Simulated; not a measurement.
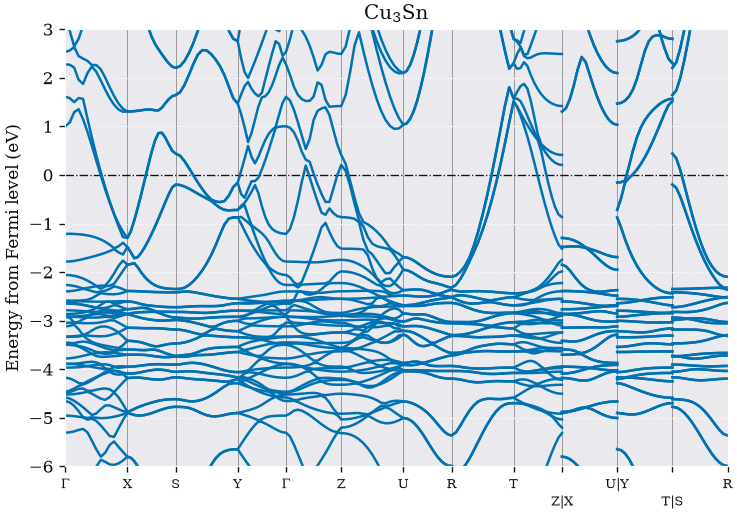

Describe the figure.

Band structure of Cu₃Sn, space group Pmmn, 8 atoms in the cell. DFT r2SCAN, scalar-relativistic, plane waves, PAW, no spin polarisation, 8×8×8 k mesh, 500 eV cutoff. Energies are counted from the Fermi level.

A metal: 4 bands cross the Fermi level along this path. Bands cross the Fermi level on Γ–X, X–S, S–Y, Y–Γ, Γ–Z, Z–U, R–T, T–Z, Y–T and S–R, and not on U–R and X–U. At S the nearest levels lie 0.20 eV below and 0.44 eV above the Fermi level.

Timing: the r2SCAN single point behind this (8 atoms in its input) took 6.6 min of wall time on 2 threads of Arm Neoverse V1, with a peak memory of 2.6 GiB. The host was shared with other jobs. The program was a development build.
